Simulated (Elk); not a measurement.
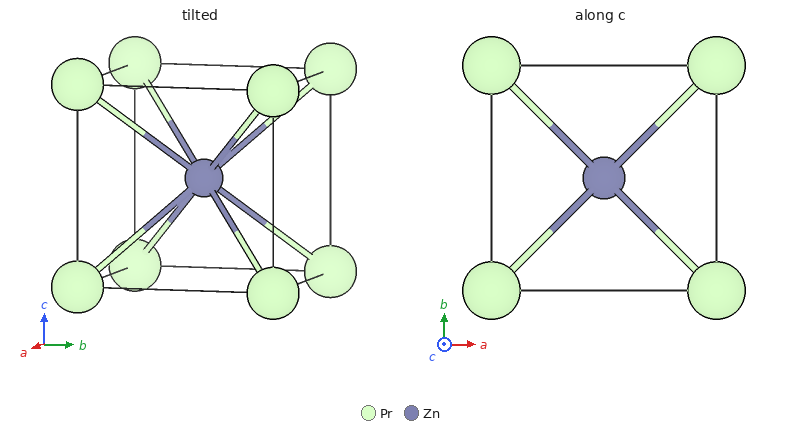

The image is a ball-and-stick drawing of a crystal, viewed slightly off an axis and along the c axis. The parallelepiped is the conventional unit cell.

Work out the formula from the picture.

Answer. PrZn. The cell holds 1 Pr, 1 Zn, counting shared atoms by their share.

Give the crystal system and centring.

Answer. Primitive cubic.

What space-group symmetry does the structure have?

Answer. Pm-3m (No. 221), with Pr on 1a and Zn on 1b.

What are the neighbours of Zn?

Answer. Each Zn has eight Pr in a cubic arrangement.

The cell started as a structure listed in the Materials Project. Earlier steps of the study may have refined or changed the cell and positions. Elk was used for an electronic-structure calculation on it.

Time and hardware: the Elk run behind this (2 atoms in its input) took 3.4 min on one thread (processor not recorded).
